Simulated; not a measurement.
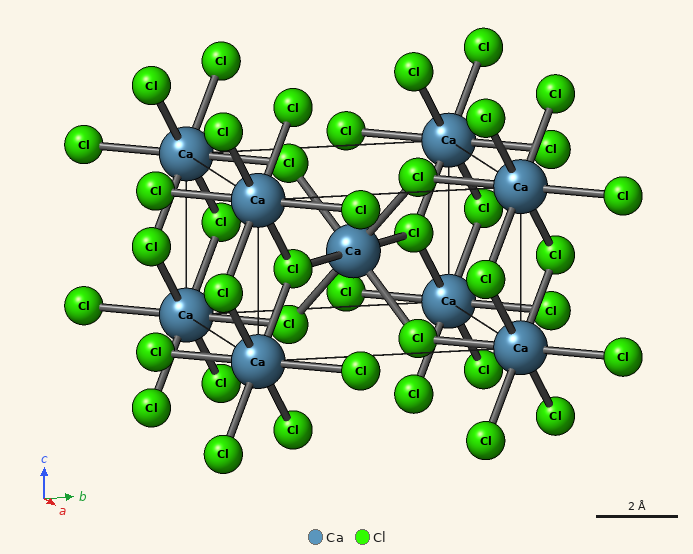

The crystal in a ball-and-stick representation, seen slightly off an axis. The frame is the simulation cell; atoms at its boundary are shown with their periodic copies. Some neighbours outside the box are added.

Input for the calculation:
```yaml
crystal:
  lattice:
    - [6.4900054801, 0.0, 0.0]
    - [0.0, 6.7446187426, 0.0]
    - [0.0, 0.0, 4.0541923322]
  atoms:
    - { symbol: Ca, position: [0.0, 0.0, 0.0] }
    - { symbol: Ca, position: [0.5, 0.5, 0.5] }
    - { symbol: Cl, position: [0.2930137449, 0.3103545578, 0.0] }
    - { symbol: Cl, position: [0.7069862551, 0.6896454422, 0.0] }
    - { symbol: Cl, position: [0.7930137449, 0.1896454422, 0.5] }
    - { symbol: Cl, position: [0.2069862551, 0.8103545578, 0.5] }
kpoints:
  mp_grid: { grid: [4, 4, 6] }
  band_path:
    path:
      - [0.0, 0.0, 0.0]
      - [0.5, 0.0, 0.0]
      - [0.5, 0.5, 0.0]
      - [0.0, 0.5, 0.0]
      - [0.0, 0.0, 0.5]
      - [0.5, 0.0, 0.5]
      - [0.5, 0.5, 0.5]
      - [0.0, 0.5, 0.5]
    npoints: 1
hamiltonian:
  xc: r2scan
scf:
  occupations: { method: fixed }
  n_extra_bands: 5
output:
  forces: true
  stress: true
  eigenvalues: true
```
Run as:
```sh
dft run input.yaml --threads 4 --pin off --max-ram 4608MiB --backend cpu --events-out ev --progress --plain --runs-dir out
```

Computational set-up: DFT, r2SCAN, plane waves, PAW, a kinetic-energy cutoff of 500 eV, a 4×4×6 mesh of k-points, no spin polarisation.

Classify it as metallic or gapped, with the value.

Answer. An insulator at this level, with a gap of 5.84 eV, direct.

What is the computed pressure?

Answer. The computed pressure is -1.1 GPa (stretched: it would shrink). The stress isn't hydrostatic: its largest component is 1.9 GPa in size.

The model was built from a structure as deposited in the Crystallography Open Database. The cell was then strained or its atoms displaced on purpose. It was run through an electronic-structure code as a DFT input.

Time and hardware: the r2SCAN single point behind this (6 atoms in its input) took 8.3 s of wall time on 4 threads of Arm Neoverse V1, with a peak memory of 0.82 GiB. The host was shared, and the program was a development build.
